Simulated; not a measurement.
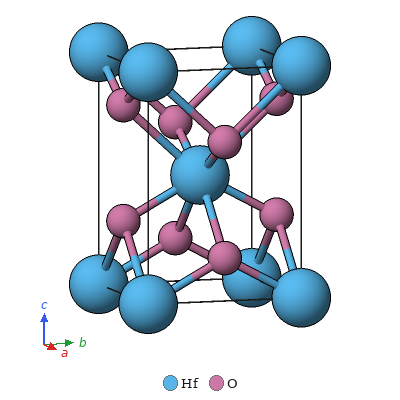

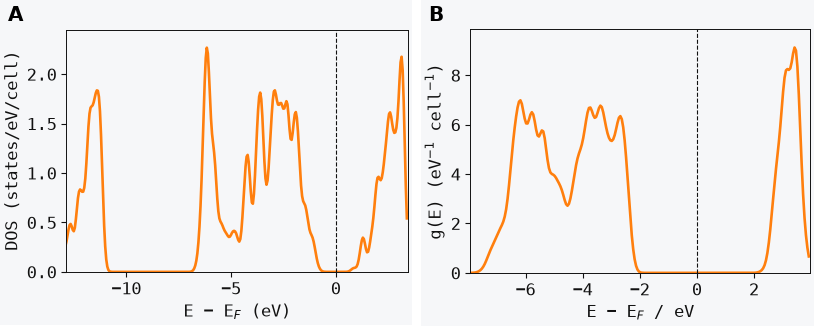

The first picture shows a structure, the second two computed total densities of states of different materials (energies from the Fermi level, put mid-gap where there is a gap; curves built from the levels of the k mesh are broadened by Gaussians of 0.3 to 0.4 eV). The structure was calculated with DFT, PBE, plane waves, PAW, no spin polarisation.

> Which plot belongs to the structure shown?

B. The structure is HfO$_{2}$, space group P4_2/nmc, 6 atoms in the cell, hydrostatic strain +2.0%, and the calculation gives a gap of 4.6 eV. The other plot: A is AlAs, space group F-43m, 2 atoms in the cell, zincblende type (r2SCAN+SOC, gap 1.7 eV).

Timing: of two timed runs behind this (inputs of 2 to 6 atoms), the shorter took 3.9 s of wall time and the longer 10 s, on 2 threads of AMD EPYC 7R13 (Zen 3), plus one NVIDIA H100 GPU for one of the runs. The hosts were shared, and the program was a development build.
